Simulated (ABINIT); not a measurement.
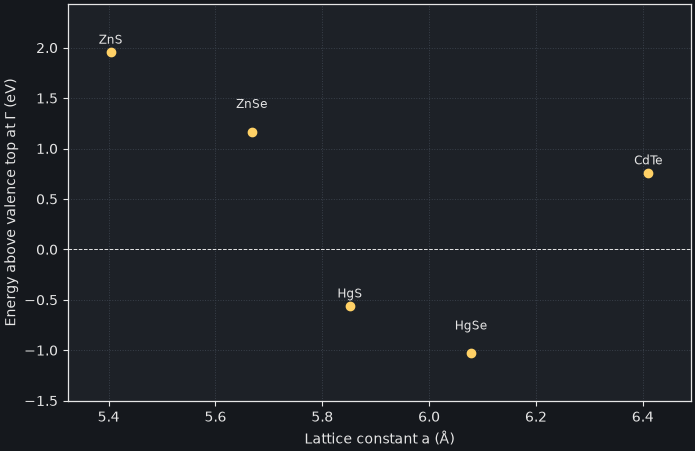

Lowest conduction level at Γ, counted from the valence-band top at Γ, for five zincblende crystals against the lattice constant, each in its database cell. A negative value at Γ means that the s-like level, then filled, lies under the p-like triplet: the bands are inverted and there is no gap. All by ABINIT with PBEsol, without spin-orbit coupling, no moments; potentials: JTH PAW PBE v2.0.

> Does the value at Γ follow the lattice constant?

No: there is no clear trend (correlation −0.51). More than one element changes from compound to compound, so size isn't the only cause. The lowest value is −1.03 eV (HgSe) and the highest 1.96 eV (ZnS).

```csv
compound,a (Å),k mesh,Γ (eV)
ZnS,5.404,12×12×12,1.96
ZnSe,5.668,10×10×10,1.17
HgS,5.852,10×10×10,−0.56
HgSe,6.078,10×10×10,−1.03
CdTe,6.410,9×9×9,0.76
```

The PAW data sets were made with another functional. Spin-orbit coupling is left out, which matters for Hg, Te and Se. LDA, GGA and most meta-GGA functionals understate gaps. The usual form of HgS is cinnabar. Whether the bands of zincblende HgS are inverted is disputed; GW and measurements point to a positive gap. The cells aren't all at rest for this functional, so they lie at different pressures.

Timing: 5 timed runs behind this (PBEsol single point; inputs of 2 atoms) took 44 s to 1.9 min of wall time each (median 56 s), on one thread of Arm Neoverse V1 or Intel Xeon 6975P-C (Granite Rapids). Launch command: `abinit run.abi > log 2>&1`. The hosts were shared with other jobs.
